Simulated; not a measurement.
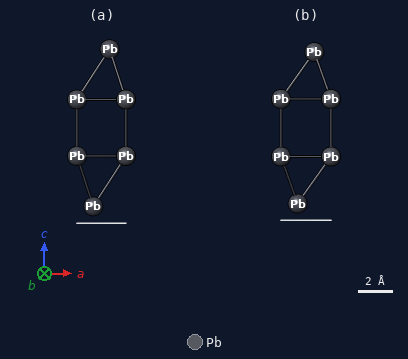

The structure of crystalline Pb (a generated structure, set up in P-3m1) before (left) and after (right) a relaxation, at one scale.

The picture is a ball-and-stick view of the 1 × 2 repeat of the cell, outlined in the plane, without the vacuum, seen along the b axis.

Case: C → Pb on all its sites, cell and atoms relaxed.

Computed with an electronic-structure code, DFT PBE+D3(BJ), scalar-relativistic, plane waves, PAW. Set-up: plane-wave cutoff 420 eV; k-point mesh 12 × 12 × 1; occupations gaussian; smearing width 0.1 eV; no spin polarisation; cell and atoms relaxed; force threshold 0.01 eV/Å; at most 60 steps.

Question: What changed between the two?

Answer: The largest moves relative to the cell and the layer's centre, 0.17 Å, are those of Pb atoms. In the plane the drawn cell goes a 3.366 → 3.440 Å (+2.2 %), b 6.733 → 6.881 Å (+2.2 %). Some distances before and after: Pb–Pb 3.570 → 3.430 Å, Pb–Pb 3.366 → 3.440 Å. The space group stays P-3m1 (No. 164). The energy falls by 22.9 meV per atom in 3 accepted moves (4 points after the start). The largest force component goes from 0.3 to 0.0019 eV/Å. At 1 point the geometry stayed and the basis and grid were re-selected for the new cell (energy shift of 0.2 meV per atom at most each time). The run took 110 s on 1 thread of Arm Neoverse V2, with other jobs on the host, peak memory 0.62 GiB.
